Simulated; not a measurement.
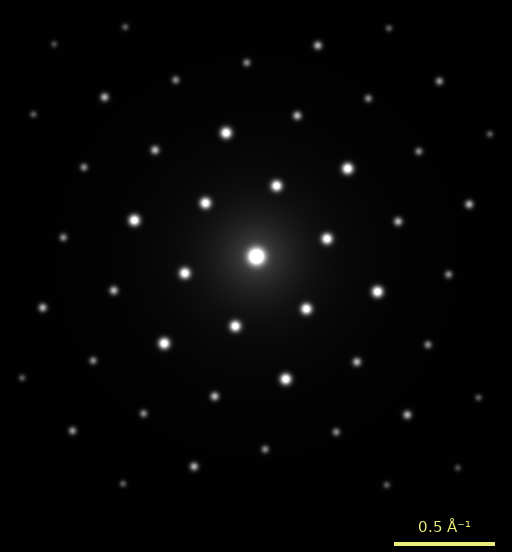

Computed electron diffraction pattern, 300 kV, single scattering only, B = 1 Å².

Phase: MoS2, space group P6_3/mmc (No. 194), a = 3.14 Å, c = 12.53 Å (hexagonal axes). Structure: the input geometry of an electronic-structure calculation (not necessarily at equilibrium).

**Measure the pattern against the scale bar and name the zone.**

The spots form a hexagonal net with both shortest vectors at d = 2.72 Å, 60.0° apart. They index as 1 -1 0 and 1 0 0, so the zone axis is [001]. The zone [101] gives nearly the same net, so geometry alone does not settle it; this pattern was computed for [001].

The run behind this (6 atoms in its input) took 1.8 s (wall time) on 2 threads of Arm Neoverse V1, with a peak memory of 0.38 GiB. The host was shared, so the time is rough. The program was a development build.
